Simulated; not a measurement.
```
Ge Se O
1.0
     0.00000    7.75943    4.53425
     0.00000   -7.75943    4.53425
    11.19414    0.00000    0.00000
Ge Se O
16 16 1
Cartesian
  1.3849 -2.8863 4.9933
  1.3863 -6.7895 4.9986
  1.6904 0.9699 5.3679
  1.3849 4.8261 4.9933
  9.6987 -0.9986 8.4744
  9.9065 2.8081 3.9356
  9.6987 -4.8210 3.9401
  9.9065 -0.8682 3.9356
  4.3584 -0.9721 7.4043
  4.1712 2.9657 2.6855
  4.3584 -4.8475 2.8701
  4.1712 -1.0258 2.6855
  7.0342 -2.8407 6.2062
  7.0006 0.9699 1.7042
  6.9412 0.9699 6.1838
  7.0342 4.7806 6.2062
  9.5501 -2.8830 6.7146
  9.5185 0.9699 2.1288
  9.4377 0.9699 6.8248
  9.5501 -2.9366 2.1804
  1.7091 -0.9937 6.8313
  1.6296 2.9644 2.1448
  1.7091 2.9335 6.8313
  1.6296 -1.0246 2.1448
  7.1667 6.7549 4.5086
  7.2328 2.8716 4.4691
  7.1667 -4.8150 4.5086
  7.2328 -0.9318 4.4691
  3.9399 -2.8728 4.4981
  3.9685 -6.7895 4.5633
  3.9393 0.9699 4.3922
  3.9399 4.8126 4.4981
  0.3593 0.9699 4.2848
```

Computed with an electronic-structure code, DFT PBE, scalar-relativistic, plane waves, PAW.

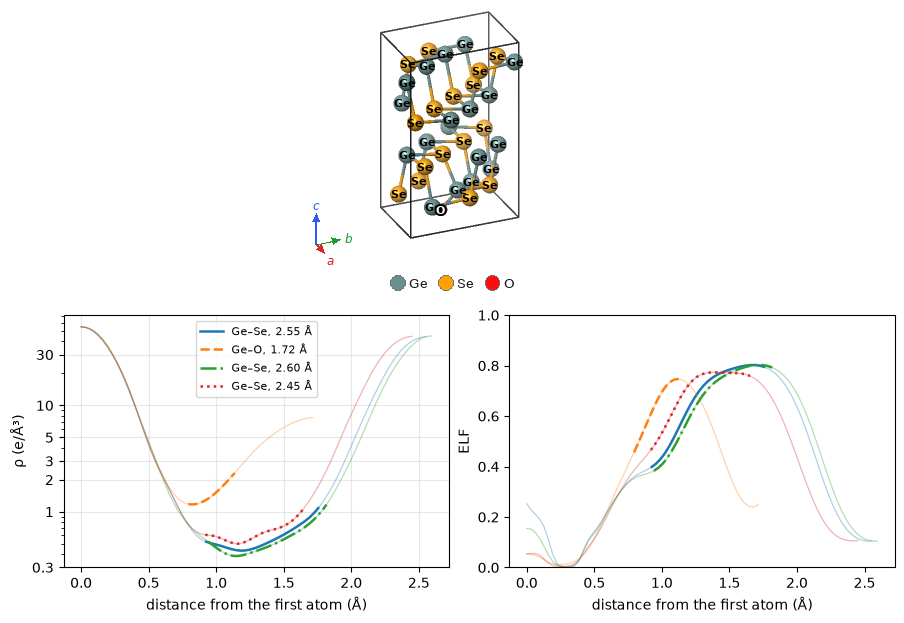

Ge16Se16O (cell with a defect). Valence pseudo-density and electron localisation function along straight lines between neighbouring atoms. Thin, pale parts lie inside the atomic spheres. The structure is drawn too.

The density is the valence pseudo-density of a PAW calculation; it isn't the true density close to the nuclei.

**What can be read from the curves?**

Ge–Se (2.55 Å): ρ is about 0.45 e/Å³ halfway; the ELF is about 0.70 at the midpoint.
Ge–O (1.72 Å): the density is about 1.2 e/Å³ at the midpoint; the ELF peaks at about 0.75 in the valence shell of O, 0.6 Å from its nucleus, and is about 0.55 at the midpoint.
Ge–Se (2.60 Å): the density is about 0.43 e/Å³ at the midpoint, with its minimum of 0.38 e/Å³ about 1.1 Å from Ge; the ELF is about 0.70 at the midpoint.
Ge–Se (2.45 Å): ρ at the midpoint is about 0.53 e/Å³; the ELF is about 0.75 at the midpoint.

The PBE relaxation behind this (33 atoms in its input) took 13 min of wall time on 4 threads of Arm Neoverse V1, with a peak memory of 3.3 GiB. Launch command: `dft run input.yaml --threads 4 --pin off --max-ram 10240MiB --backend cpu --events-out ev --progress --plain --runs-dir out`. The host was shared, so the time is rough. The program was a development build.
